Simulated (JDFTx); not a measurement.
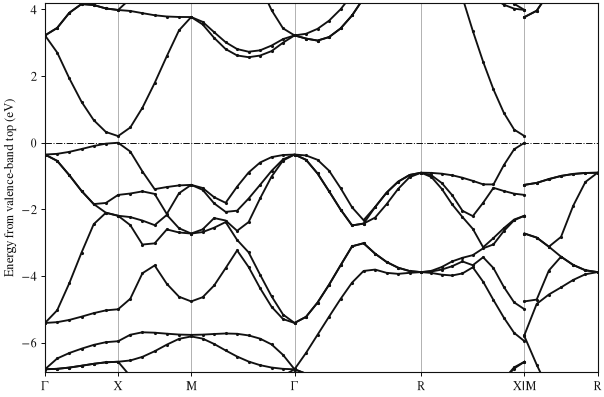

Band structure of SrB6, space group Pm-3m (No. 221), 7 atoms in the cell (cubic a = 4.190 Å). Level of theory: r2SCAN, SG15-PBE-1.2 with smoothed tails, no spin polarisation, no spin-orbit coupling, 2×2×2 k mesh, 1088 eV cutoff, Fermi-Dirac smearing of 0.05 eV; code JDFTx. Energies are counted from the top of the valence band.

The material is gapped. The gap along this path is 0.20 eV and direct: both edges lie at X. The top valence level at X is a single band, not degenerate (spin aside). The direct gaps are 3.58 eV at Γ, 5.04 eV at M and 0.20 eV at X.

The k mesh is coarse (spacing up to 0.75 Å⁻¹), so the values aren't converged. The potentials were made for another functional. LDA, GGA and most meta-GGA functionals understate gaps.

Cost: the r2SCAN band structure behind this (7 atoms in its input) needed 2.4 min (wall time) on 2 threads of Arm Neoverse V2. The command was `jdftx -c 2 -i bands.in -o bands.out`. The host was shared with other jobs.
